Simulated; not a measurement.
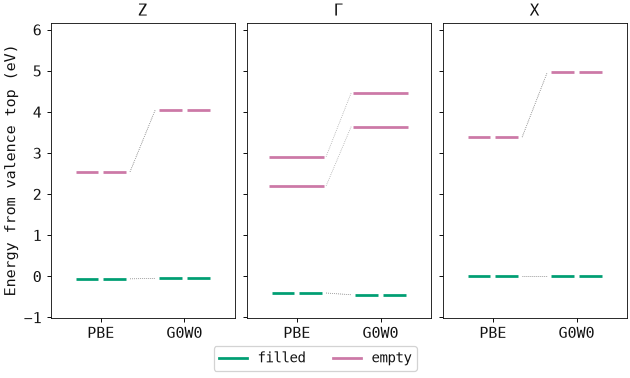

Levels at Z, Γ and X in PBE and in G0W0, each set counted from its own valence top. In reduced coordinates of the cell that was run, Z is (0.5, 0.5, −0.5) and X is (−0.5, 0.5, 0).

System: anatase TiO2, space group I4_1/amd (No. 141), 6 atoms in the primitive cell, relaxed with r2SCAN; a = 3.778 Å, c = 9.583 Å (tetragonal axes). Starting point: PBE, built-in PAW set, no spin polarisation, no spin-orbit coupling, 6×6×6 k mesh, 420 eV cutoff, fixed occupations. Many-body step: G0W0 with empty bands 204, screening cutoff 120 eV and frequency treatment contour deformation.

### By how much does the gap open?

Over the k points that were corrected, the smallest gap goes from 2.20 eV in PBE (X to Γ) to 3.64 eV in G0W0 (X to Γ), a change of +1.44 eV (+66 %).

### What are the quasiparticle weights at the band edges?

The quasiparticle weight (renormalisation factor) lies between 0.70 and 0.73 for the top filled and first empty levels.

### Is the correction a rigid shift of the empty levels?

Counted from the valence top, the lowest empty level moves by +1.50 eV at Z, +1.44 eV at Γ and +1.57 eV at X; over the 24 points that were corrected the shifts run from +1.43 to +1.58 eV: a spread of 0.15 eV on a mean of 1.53 eV, so one scissor shift describes this level well.

```csv
k point,PBE direct gap (eV),G0W0 direct gap (eV)
Z,2.60,4.09
Γ,2.60,4.09
X,3.39,4.96
```

The k mesh is thin for GW. Bands, cutoffs and mesh are finite, so these values aren't at the basis limit.
